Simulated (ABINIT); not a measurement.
WO$_{2}$: band-structure run (part 1 of 2)

- system: WO$_{2}$ (P2₁/c, 6 atoms in the cell)
- method: Kohn-Sham DFT of a periodic cell, AM05, JTH PAW PBE v2.0 (ABINIT 10.8.3)

The structure derives from a Materials Project entry. The run did not end well.

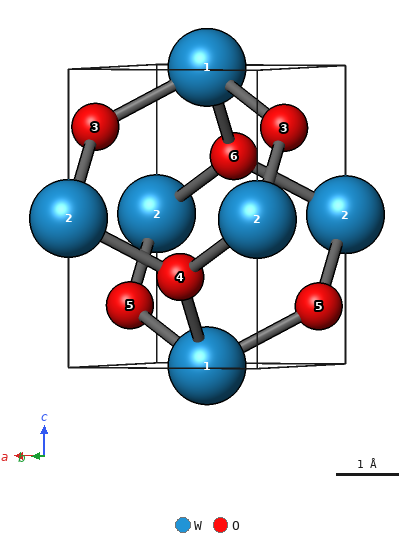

Figure 1. The input geometry (ball-and-stick view of the reduced cell, seen at an oblique angle; atoms are numbered from 1 in the order of the input). An atom can appear more than once, as a periodic image. Near neighbours in the periodic cell (some may lie outside the picture): W has 6 O at 2.04 to 2.13 Å; O has 3 W at 2.04 to 2.13 Å.

**The input**
```
# Datasets: ground state, then fixed potential
ndtset 2

# Pseudopotentials
pp_dirpath "./"
pseudos "W.GGA_PBE-JTH.xml, O.GGA_PBE-JTH.xml"

# Structure
acell 3*1.0
rprim
     6.0708537105     0.0000000000     0.0000000000
     0.0000000000     9.1406317210     0.0000000000
    -6.0053177669     0.0000000000     9.0790881907
ntypat 2
znucl 74 8
natom 6
typat 1 1 2 2 2 2
xred
     0.0000000000     0.0000000000     0.5000000000
     0.0000000000     0.5000000000     0.0000000000
     0.7076610000     0.8022640000     0.7040495000
     0.2923390000     0.3022640000     0.7959505000
     0.2923390000     0.1977360000     0.2959505000
     0.7076610000     0.6977360000     0.2040495000
chkprim 0
chksymtnons 0
tolsym 1.0e-6

# Plane-wave basis
ecut 28.0
pawecutdg 50.0
pawxcdev 0

# Exchange and correlation
ixc -120135

# Bands and occupations
occopt 3
tsmear 0.00183747

# SCF cycle
nstep 100

# Output
iomode 3
prtwf 0
prteig 0
prtebands 0
prtden1 1
prtvha1 1
prtvclmb1 1
prtpot1 1

# Dataset 1
kptopt1 1
ngkpt1 10 6 6
nshiftk1 1
shiftk1 0.0 0.0 0.0
nband1 32
tolvrs1 1.0e-9

# Dataset 2: bands along G-Y-H-C-E-M1-A-X-H1
iscf2 -2
getden2 1
nband2 38
nbdbuf2 4
tolwfr2 1.0e-11
kptopt2 -8
ndivsm2 6
prteig2 1
kptbounds2
     0.0000000000     0.0000000000     0.0000000000
     0.0000000000     0.0000000000    -0.5000000000
    -0.4976127325     0.0000000000    -0.0077590853
    -0.5000000000     0.0000000000     0.0000000000
    -0.5000000000    -0.5000000000     0.0000000000
    -0.5023872675    -0.5000000000     0.0077590853
    -0.5000000000    -0.5000000000     0.5000000000
    -0.5000000000     0.0000000000     0.5000000000
    -0.5023872675     0.0000000000     0.0077590853
```

Command:
```bash
mpirun --bind-to none -np 4 abinit run.abi > log 2>&1
```

**The program's output**
```
.Version 10.8.3 of ABINIT
 DATASET    1 : space group P2_1/c (# 14); Bravais mP (primitive monocl.)
================================================================================
 Values of the parameters that define the memory need for DATASET  1.
     intxc =       0    ionmov =       0      iscf =      17    lmnmax =      18
     lnmax =       6     mgfft =      54  mpssoang =       3    mqgrid =    3001
     natom =       6  nloc_mem =       2    nspden =       1   nspinor =       1
    nsppol =       1      nsym =       4    n1xccc =       1    ntypat =       2
    occopt =       3   xclevel =       2
       mpw =        3588          nfft =       72900          nkpt =         128
Pmy_natom=         2
 PAW method is used; the additional fine FFT grid is defined by:
   mgfftf=        72    nfftf =    172800
================================================================================
================================================================================

 DATASET    2 : space group P2_1/c (# 14); Bravais mP (primitive monocl.)
================================================================================
 Values of the parameters that define the memory need for DATASET  2.
     intxc =       0    ionmov =       0      iscf =      -2    lmnmax =      18
     lnmax =       6     mgfft =      54  mpssoang =       3    mqgrid =    3001
     natom =       6  nloc_mem =       2    nspden =       1   nspinor =       1
    nsppol =       1      nsym =       4    n1xccc =       1    ntypat =       2
    occopt =       3   xclevel =       2
       mpw =        3590          nfft =       72900          nkpt =        3005
Pmy_natom=         2
 PAW method is used; the additional fine FFT grid is defined by:
   mgfftf=        72    nfftf =    172800
================================================================================
================================================================================

--------------------------------------------------------------------------------
------------- Echo of variables that govern the present computation ------------
--------------------------------------------------------------------------------
 -outvars: echo values of preprocessed input variables --------
            acell      1.0000000000E+00  1.0000000000E+00  1.0000000000E+00 Bohr
              amu      1.83850000E+02  1.59994000E+01
          chkprim           0
      chksymtnons           0
             ecut      2.80000000E+01 Hartree
           getden1          0
           getden2          1
             iscf1         17
             iscf2         -2
                       outvar_i_n : Printing only first  50 k-points.
              ixc     -120135
           jdtset        1    2
                       outvar_i_n : Printing only first  50 k-points.
           kptopt1          1
           kptopt2         -8
         kptrlatt       10    0    0      0    6    0      0    0    6
          kptrlen1     5.48437903E+01
          kptrlen2     3.00000000E+01
            natom           6
            nband1         32
            nband2         38
           nbdbuf1          0
           nbdbuf2          4
           ndtset           2
           ndivsm1          0
           ndivsm2          6
            ngfft          30      45      54
          ngfftdg          40      60      72
             nkpt1        128
             nkpt2       3005
            nstep         100
             nsym           4
           ntypat           2
                       prtocc : prtvol=0, do not print more k-points.
           occopt           3
        pawecutdg      5.00000000E+01 Hartree
         pawxcdev           0
        prtebands           0
           prteig1          0
           prteig2          1
           prtpot1          1
           prtpot2          0
         prtvclmb1          1
         prtvclmb2          0
           prtvha1          1
           prtvha2          0
            prtwf           0
            rprim      6.0708537105E+00  0.0000000000E+00  0.0000000000E+00
                       0.0000000000E+00  9.1406317210E+00  0.0000000000E+00
                      -6.0053177669E+00  0.0000000000E+00  9.0790881907E+00
           shiftk1     0.00000000E+00  0.00000000E+00  0.00000000E+00
           shiftk2     5.00000000E-01  5.00000000E-01  5.00000000E-01
          spgroup          14
           tolsym      1.00000000E-06
           tolvrs1     1.00000000E-09
           tolvrs2     0.00000000E+00
           tolwfr1     0.00000000E+00
           tolwfr2     1.00000000E-11
           tsmear      1.83747000E-03 Hartree
            typat      1  1  2  2  2  2
           useylm           1
                       outvars : Printing only first  50 k-points.
           xangst     -1.5889386522E+00  0.0000000000E+00  2.4022232815E+00
                       0.0000000000E+00  2.4185069984E+00  0.0000000000E+00
                       3.6018677821E-02  3.8805621971E+00  3.3825682005E+00
                      -1.5902772022E+00  1.4620551987E+00  3.8241016441E+00
                      -1.3385499964E-03  9.5645179966E-01  1.4218783626E+00
                       1.6249573300E+00  3.3749587980E+00  9.8034491896E-01
            xcart     -3.0026588834E+00  0.0000000000E+00  4.5395440953E+00
                       0.0000000000E+00  4.5703158605E+00  0.0000000000E+00
                       6.8065436499E-02  7.3331997670E+00  6.3921275011E+00
                      -3.0051883763E+00  2.7628839065E+00  7.2265047849E+00
                      -2.5294928991E-03  1.8074319540E+00  2.6869606896E+00
                       3.0707243199E+00  6.3777478145E+00  1.8525834058E+00
             xred     -6.3705835622E-17  0.0000000000E+00  5.0000000000E-01
                       0.0000000000E+00  5.0000000000E-01  0.0000000000E+00
                       7.0766100000E-01  8.0226400000E-01  7.0404950000E-01
                       2.9233900000E-01  3.0226400000E-01  7.9595050000E-01
                       2.9233900000E-01  1.9773600000E-01  2.9595050000E-01
                       7.0766100000E-01  6.9773600000E-01  2.0404950000E-01
            znucl       74.00000    8.00000

================================================================================

 chkinp: Checking input parameters for consistency, jdtset=   1.

 chkinp: Checking input parameters for consistency, jdtset=   2.

================================================================================
== DATASET  1 ==================================================================

--- !DatasetInfo
iteration_state: {dtset: 1, }
dimensions: {natom: 6, nkpt: 128, mband: 32, nsppol: 1, nspinor: 1, nspden: 1, mpw: 3588, }
cutoff_energies: {ecut:  28.0, pawecutdg:  50.0, }
electrons: {nelect:   5.20000000E+01, charge:   0.00000000E+00, occopt:   3.00000000E+00, tsmear:   1.83747000E-03, }
meta: {optdriver: 0, ionmov: 0, optcell: 0, iscf: 17, paral_kgb: 0, }
...

 Real(R)+Recip(G) space primitive vectors, cartesian coordinates (Bohr,Bohr^-1):
 R(1)=  6.0708537  0.0000000  0.0000000  G(1)=  0.1647215  0.0000000  0.1089542
 R(2)=  0.0000000  9.1406317  0.0000000  G(2)=  0.0000000  0.1094016  0.0000000
 R(3)= -6.0053178  0.0000000  9.0790882  G(3)=  0.0000000  0.0000000  0.1101432
 Unit cell volume ucvol=  5.0381166E+02 bohr^3
 Angles (23,13,12)=  9.00000000E+01  1.23482445E+02  9.00000000E+01 degrees

 Coarse grid specifications (used for wave-functions):

 getcut: wavevector=  0.0000  0.0000  0.0000  ngfft=  30  45  54
         ecut(hartree)=     28.000   => boxcut(ratio)=   2.02084

 Fine grid specifications (used for densities):

 getcut: wavevector=  0.0000  0.0000  0.0000  ngfft=  40  60  72
         ecut(hartree)=     50.000   => boxcut(ratio)=   2.06217

--- Pseudopotential description ------------------------------------------------
- pspini: atom type   1  psp file is ./W.GGA_PBE-JTH.xml
 Pseudopotential format is: paw10
 basis_size (lnmax)=  6 (lmn_size= 18), orbitals=   0   0   1   1   2   2
 Spheres core radius: rc_sph= 2.41188978
 Shapefunction is BESSEL type: shapef(r,l)=aa(1,l)*jl(q(1,l)*r)+aa(2,l)*jl(q(2,l)*r)
 Radius for shape functions =  2.10354610
 Compensation charge density is not taken into account in XC energy/potential

- pspini: atom type   2  psp file is ./O.GGA_PBE-JTH.xml
 Pseudopotential format is: paw10
 basis_size (lnmax)=  4 (lmn_size=  8), orbitals=   0   0   1   1
 Spheres core radius: rc_sph= 1.41465230
 Shapefunction is SIN type: shapef(r)=[sin(pi*r/rshp)/(pi*r/rshp)]**2
 Radius for shape functions =  1.20231231
 Compensation charge density is not taken into account in XC energy/potential

   5.85065916E+03                                ecore*ucvol(ha*bohr**3)
--------------------------------------------------------------------------------

================================================================================

--- !BeginCycle
iteration_state: {dtset: 1, }
solver: {iscf: 17, nstep: 100, nline: 4, wfoptalg: 10, }
tolerances: {tolvrs: 1.00E-09, }
...
```

Timing: the AM05 band structure behind this (6 atoms in its input) was stopped at its time limit after 36 min of wall time on 4 MPI ranks of Arm Neoverse V2. The host was shared with other jobs, which can slow a run.
